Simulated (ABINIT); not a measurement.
## Al: geometry relaxation

The run: geometry relaxation of Al (2 atoms in the cell). Method and program: Kohn-Sham DFT of a periodic cell, PBE with D3, JTH PAW PBE v2.0, no spin polarisation (ABINIT 10.8.3).

The structure derives from a Materials Project entry. The input holds or restrains some coordinates.

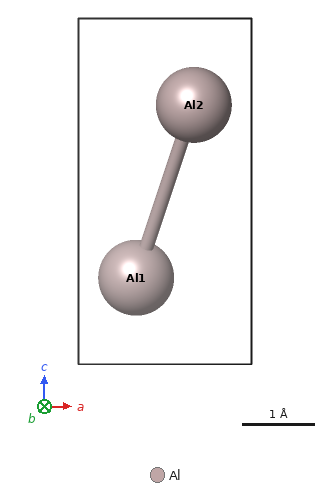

The structure as given in the input (ball-and-stick view of the cell of the calculation, along the b axis; atoms are numbered from 1 in the order of the input). An atom can appear more than once, as a periodic image.

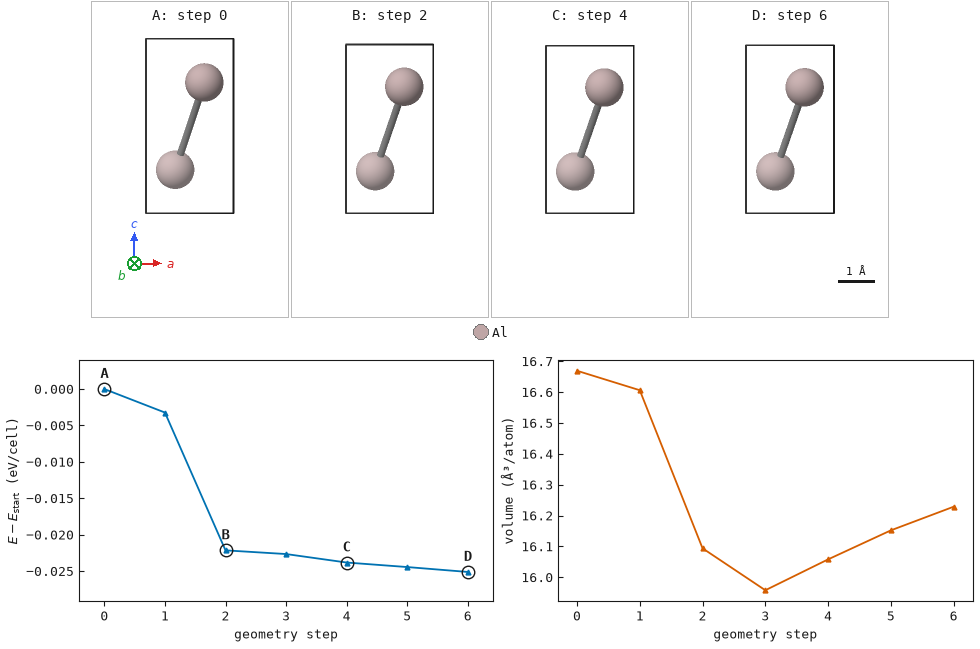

Frames of the restrained relaxation (ball-and-stick view of the cell of the calculation, along the b axis) above the curves, on which the letters mark them (steps are counted from 0).

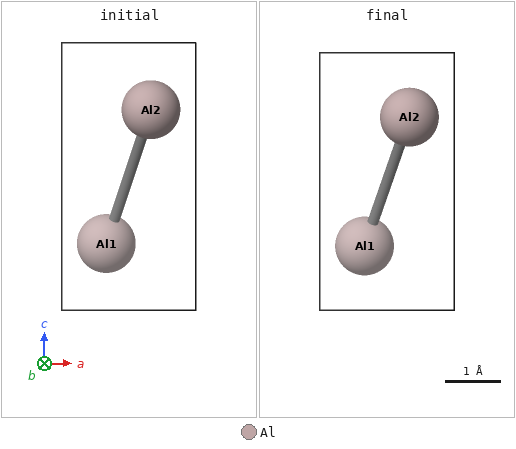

Before (left) and after (right) the restrained relaxation, at one scale (ball-and-stick view of the cell of the calculation, along the b axis). The atoms keep their places relative to the cell (all moves are under 0.005 Å). Cell: a = b 2.812 → 2.828 Å (+0.6 %), c 4.867 → 4.686 Å (−3.7 %). Volume −2.6 %. Distances before and after: Al1–Al2 2.925 → 2.856 Å, Al1–Al1 2.812 → 2.828 Å. The space group stays P6_3/mmc (No. 194). After 6 geometry steps the energy has fallen by 25.1 meV per cell of the calculation. All forces vanish by symmetry, so only the cell relaxes. (Atoms are counted from 1 in the order of the input.)

These pictures come from the run below.

Input file:
```python
import json, os
import numpy as np
from ase.constraints import FixSymmetry
from ase.optimize import LBFGS
from ase.filters import FrechetCellFilter
from ase.units import GPa
from ase.calculators.mixing import SumCalculator
from dftd3.ase import DFTD3
from ase.calculators.abinit import Abinit, AbinitProfile
from ase import Atoms

atoms = Atoms(['Al', 'Al'],
              cell=[[2.8124553515, 0.0, 0.0], [-1.4062276757, 2.4356577814, 0.0], [0.0, 0.0, 4.86685]],
              scaled_positions=[[0.3333333333, 0.6666666667, 0.25], [0.6666666667, 0.3333333333, 0.75]],
              pbc=True)

profile = AbinitProfile(command='abinit', pp_paths=[os.path.abspath('pseudos')])
params = dict(
    pps='pawxml', xc='PBE',
    chksymtnons=0,
    tolsym=1e-05,
    ecut=408.1708,
    pawecutdg=816.3416,
    pawxcdev=0,
    kptopt=1,
    ngkpt=[11, 11, 6],
    nshiftk=1,
    shiftk=[0.0, 0.0, 0.0],
    ixc=11,
    nband=7,
    occopt=3,
    tsmear=0.05,
    nstep=100,
    tolvrs=1e-09,
    prtwf=0,
    prtden=0,
    ecutsm=0.5,
)

atoms.calc = SumCalculator([Abinit(profile=profile, directory='run', **params), DFTD3(method='pbe', damping='d3zero')])
atoms.set_constraint(FixSymmetry(atoms, symprec=1e-4))
opt = LBFGS(FrechetCellFilter(atoms), trajectory='opt.traj')
converged = opt.run(fmax=0.05, steps=30)
print('converged', converged)
print('cell (A)', np.round(atoms.cell[:], 5).tolist())
energy = atoms.get_potential_energy()
forces = atoms.get_forces()
stress = atoms.get_stress()
print(f'energy {energy:.6f} eV')
print('forces (eV/A)')
print(np.round(forces, 5))
print('stress (GPa, Voigt, tension positive)', np.round(stress / GPa, 4))
json.dump(dict(energy=energy, forces=forces.tolist(), stress=stress.tolist(), cell=atoms.cell.tolist(), frac=atoms.get_scaled_positions(wrap=False).tolist()), open('results.json', 'w'))
```

File abinit.in:
```
chksymtnons 0
ecut 408.1708 eV
ecutsm 0.5
ixc 11
kptopt 1
natom 2
nband 7
ngkpt
11 11 6
nshiftk 1
nsppol 1
nstep 100
occopt 3
pawecutdg 816.3416 eV
pawxcdev 0
prtden 0
prtwf 0
shiftk
0.0 0.0 0.0
tolsym 1e-05
tolvrs 1e-09
tsmear 0.05 eV
#Definition of the unit cell
acell
1.00000000000000 1.00000000000000 1.00000000000000 Angstrom
rprim
2.82806258381554 -0.00000000000000 -0.00000000000000
-1.41403129190777 2.44917404107652 0.00000000000000
-0.00000000000000 0.00000000000000 4.68607580001930
chkprim 0 # Allow non-primitive cells
#Definition of the atom types
ntypat 1
znucl 13
#Enumerate different atomic species
typat
 1 1
pseudos "./pseudos/Al.GGA_PBE-JTH.xml"
#Definition of the atoms
xcart
-0.00000000026721 3.08551211491688 2.21384996673717
2.67213187480185 1.54275605753558 6.64154990021150
chkexit 1 # abinit.exit file in the running directory terminates after the current SCF
```

Command:
```bash
python run.py
```

Output:
```
Step          Energy          fmax
LBFGS:    0     -114.826009        0.485411
LBFGS:    1     -114.829234        0.435267
LBFGS:    2     -114.848148        0.165742
LBFGS:    3     -114.848656        0.144650
LBFGS:    4     -114.849821        0.120553
LBFGS:    5     -114.850441        0.071227
LBFGS:    6     -114.851114        0.024889
converged True
cell (A) [[2.82806, -0.0, -0.0], [-1.41403, 2.44917, 0.0], [-0.0, 0.0, 4.68608]]
energy -114.851114 eV
forces (eV/A)
[[-0.  0.  0.]
 [ 0. -0. -0.]]
stress (GPa, Voigt, tension positive) [-0.1404 -0.1404  0.2457 -0.     -0.      0.    ]
```

Trajectory as extended XYZ (Å, eV, eV/Å), 7 frames, from step=0 to step=6:
```
2
Lattice="2.8125 0.0000 0.0000 -1.4062 2.4357 0.0000 0.0000 0.0000 4.8669" Properties=species:S:1:pos:R:3:forces:R:3 step=0 energy=-114.82601
Al    0.0000    1.6238    1.2167    0.0000   0.0000   0.0000
Al    1.4062    0.8119    3.6501    0.0000   0.0000   0.0000
2
Lattice="2.8120 0.0000 0.0000 -1.4060 2.4353 0.0000 0.0000 0.0000 4.8500" Properties=species:S:1:pos:R:3:forces:R:3 step=1 energy=-114.82923
Al    0.0000    1.6235    1.2125    0.0000   0.0000   0.0000
Al    1.4060    0.8118    3.6375    0.0000   0.0000   0.0000
2
Lattice="2.8099 0.0000 0.0000 -1.4049 2.4334 0.0000 0.0000 0.0000 4.7075" Properties=species:S:1:pos:R:3:forces:R:3 step=2 energy=-114.84815
Al    0.0000    1.6223    1.1769    0.0000   0.0000   0.0000
Al    1.4049    0.8111    3.5307    0.0000   0.0000   0.0000
2
Lattice="2.8135 0.0000 0.0000 -1.4067 2.4365 0.0000 0.0000 0.0000 4.6558" Properties=species:S:1:pos:R:3:forces:R:3 step=3 energy=-114.84866
Al    0.0000    1.6244    1.1639    0.0000   0.0000   0.0000
Al    1.4067    0.8122    3.4918    0.0000   0.0000   0.0000
2
Lattice="2.8157 0.0000 0.0000 -1.4079 2.4385 0.0000 0.0000 0.0000 4.6775" Properties=species:S:1:pos:R:3:forces:R:3 step=4 energy=-114.84982
Al    0.0000    1.6257    1.1694    0.0000   0.0000   0.0000
Al    1.4079    0.8128    3.5082    0.0000   0.0000   0.0000
2
Lattice="2.8212 0.0000 0.0000 -1.4106 2.4432 0.0000 0.0000 0.0000 4.6866" Properties=species:S:1:pos:R:3:forces:R:3 step=5 energy=-114.85044
Al    0.0000    1.6288    1.1717    0.0000   0.0000   0.0000
Al    1.4106    0.8144    3.5150    0.0000   0.0000   0.0000
2
Lattice="2.8281 0.0000 0.0000 -1.4140 2.4492 0.0000 0.0000 0.0000 4.6861" Properties=species:S:1:pos:R:3:forces:R:3 step=6 energy=-114.85111
Al    0.0000    1.6328    1.1715    0.0000   0.0000   0.0000
Al    1.4140    0.8164    3.5146    0.0000   0.0000   0.0000
```

Key numbers:

```csv
quantity,value
outcome,converged under the restraints of the input
space group (tolerance 0.01 Å),P6₃/mmc (194)
electrons treated,6
free energy,−114.8494 eV
dispersion energy,−0.3295 eV
gap on the k-point mesh,none (metallic)
pressure,0.01 GPa
final volume,32.46 Å³
"largest force (length of the vector) at the end, held atoms and coordinates included",under 0.001 eV/Å
final cell,"a = 2.828 Å, b = 2.828 Å, c = 4.686 Å, α = 90.00°, β = 90.00°, γ = 120.00°"
hardware,"1 thread of Arm Neoverse V2, 24 GiB of memory available, shared host"
wall time,35 s
peak memory,0.1 GiB
```
